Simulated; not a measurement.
**InTe (I4/mcm): phonon calculation by finite displacements**

How does InTe (I4/mcm) vibrate, and is it dynamically stable? The task is a phonon calculation by finite displacements, for InTe (I4/mcm).

All numbers are computed with the Python package of the program. Level of theory: DFT LDA, plane waves, PAW.

### Step 1. The system

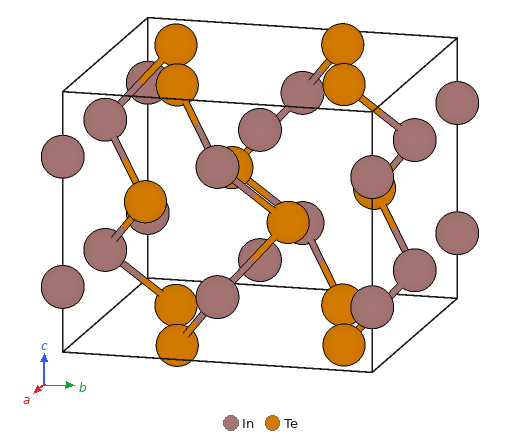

The starting structure, viewed slightly off an axis; indium brown, tellurium orange. The cell is the conventional one. Atoms on cell faces are repeated.

No structure file is read: the coordinates are typed or built in the script.

### Step 2. Script

File run_phonons.py:

```python
"""Lattice dynamics of InTe in a supercell."""

from pathlib import Path
import warnings

import dft as az
import numpy as np
from pymatgen.core import Lattice, Structure
from pymatgen.io.ase import AseAtomsAdaptor

warnings.simplefilter("ignore", az.DeckWarning)

pmg_structure = Structure(
    Lattice([[-4.308825, 4.308825, 3.60054], [4.308825, -4.308825, 3.60054], [4.308825, 4.308825, -3.60054]]),
    ["In", "In", "In", "In", "Te", "Te", "Te", "Te"],
    [
        [0.75, 0.75, 0.0],
        [0.25, 0.25, 0.0],
        [0.25, 0.75, 0.5],
        [0.75, 0.25, 0.5],
        [0.679176, 0.179176, 0.858352],
        [0.179176, 0.320824, 0.5],
        [0.820824, 0.679176, 0.5],
        [0.320824, 0.820824, 0.141648],
    ],
)
crystal = az.Crystal.from_ase(AseAtomsAdaptor.get_atoms(pmg_structure))

# the cell itself: zone-centre modes alone
calculation = (
    crystal.calculation()
    .basis(450)
    .functional("lda")
    .occupations("Fixed")
    .kpoints(3, 3, 3)
    .phonons("fd", supercell=1)
)
res = calculation.run(threads=1, pin="off", runs_dir="runs")
folder = Path(res.output_folder) / "results"
ph = res.phonons

for mode, w in enumerate(ph.gamma_omega_inv_cm, start=1):
    print(f"Gamma mode {mode:2d}: {w:8.1f} 1/cm  {w / 33.35641:7.3f} THz")
print(f"{ph.n_members} displaced supercells, sum-rule residual {ph.asr_residual_pre_ev_ang2:.1e} eV/A^2")
optical = np.sort(ph.gamma_omega_inv_cm)
print("imaginary modes at Gamma:", int((optical < -10).sum()), "- highest mode", round(float(optical[-1]), 1), "1/cm")
```

### Step 3. Launch

Launch:

```console
> python run_phonons.py
```

Standard output:

```text
RunWarning: on the 11×11×10 q-mesh 1071 entries of the irreducible table, 3.184e0 modes per cell, the lowest at -30.87 cm⁻¹, stand at or below zero and are read as no rigid motion or as one in doubt: the zero-point energy, F, S and C_V leave that weight out. The structure may be unstable at those wave vectors; or the force constants reach too short, and between the wave vectors that fix them their interpolation takes a soft branch below zero: a larger extent of the force constants (supercell or qmesh under fd, qmesh under dfpt) tells those two apart. A larger one need not lift the flexural branch of a sheet or a chain near the zone centre, which also dips where the rotational sum rules, [...]
Gamma mode  1:    -30.9 1/cm   -0.926 THz
Gamma mode  2:    -22.1 1/cm   -0.664 THz
Gamma mode  3:    -22.1 1/cm   -0.664 THz
Gamma mode  4:    -10.2 1/cm   -0.306 THz
Gamma mode  5:      0.0 1/cm    0.000 THz
Gamma mode  6:      0.0 1/cm    0.000 THz
Gamma mode  7:      0.0 1/cm    0.000 THz
Gamma mode  8:     19.9 1/cm    0.598 THz
Gamma mode  9:     19.9 1/cm    0.598 THz
Gamma mode 10:     42.8 1/cm    1.284 THz
Gamma mode 11:     42.8 1/cm    1.284 THz
Gamma mode 12:     52.5 1/cm    1.575 THz
Gamma mode 13:     58.1 1/cm    1.743 THz
Gamma mode 14:     58.1 1/cm    1.743 THz
Gamma mode 15:     61.1 1/cm    1.832 THz
Gamma mode 16:     82.9 1/cm    2.484 THz
Gamma mode 17:     97.8 1/cm    2.931 THz
Gamma mode 18:    119.8 1/cm    3.591 THz
Gamma mode 19:    125.2 1/cm    3.755 THz
Gamma mode 20:    125.2 1/cm    3.755 THz
Gamma mode 21:    132.9 1/cm    3.983 THz
Gamma mode 22:    149.7 1/cm    4.487 THz
Gamma mode 23:    149.7 1/cm    4.487 THz
Gamma mode 24:    175.1 1/cm    5.248 THz
5 displaced supercells, sum-rule residual 6.0e-05 eV/A^2
imaginary modes at Gamma: 4 - highest mode 175.1 1/cm
```

(Warnings from the package without file and line, shortened.)

Wall time 83 s (1 thread of Arm Neoverse V2, shared host); peak memory 0.7 GiB.

Lines on the test bed's own set-up are left out of the output.

### Step 4. Size and end state of the run

The report of the run holds:

```
                                                                  item         value
                                                     SCF cycles in all            35
                                                       k-points solved             6
                                                           plane waves          5793
                                                                 bands            70
                                                     valence electrons           116
                                                      free energy (eV)  -49139.10397
                                                      Fermi level (eV)         7.501
lowest empty less highest filled level on the mesh, by band count (eV)         0.608
```

### Step 5. Phonon frequencies

Frequencies in cm⁻¹ (negative: imaginary):

| q | frequencies |
| --- | --- |
| 0.000 0.000 0.000 | -31 -22 -22 -10 0 0 0 20 20 43 43 53 58 58 61 83 98 120 125 125 133 150 150 175 |

### Step 6. Outcome

| quantity | value |
| --- | --- |
| free energy | -49139.1040 eV (-6142.3880 eV/atom) |
| gap on the mesh | 0.61 eV |
| largest force | 0.052 eV/Å |
| highest frequency | 175 cm⁻¹ |
| lowest frequency | -31 cm⁻¹ |

The long-range field of a polar crystal is left out, so longitudinal optical modes near Γ lie too low. A mode is imaginary (31i cm⁻¹), so the structure as given is not at a minimum, or not relaxed at these settings. On the mesh the gap is 0.61 eV; the true edges may lie between its points. Spin-orbit coupling is left out, which matters for the heavy elements here. Forces reach 0.05 eV/Å, so the atoms aren't at rest. Notes:
- The cell isn't relaxed first, so the values belong to this volume.
- No non-analytic term is added, so at the zone centre the longitudinal optical modes of a polar crystal aren't split off.
- Some modes are imaginary (printed negative) at these settings, from an unstable structure or from unconverged force constants, so sums over modes carry no meaning.
- The structure comes from a database of computed cells and needn't be a stable or known phase.
- The structure is taken as given and the supercell is small; imaginary modes can come from an unrelaxed or unstable start.
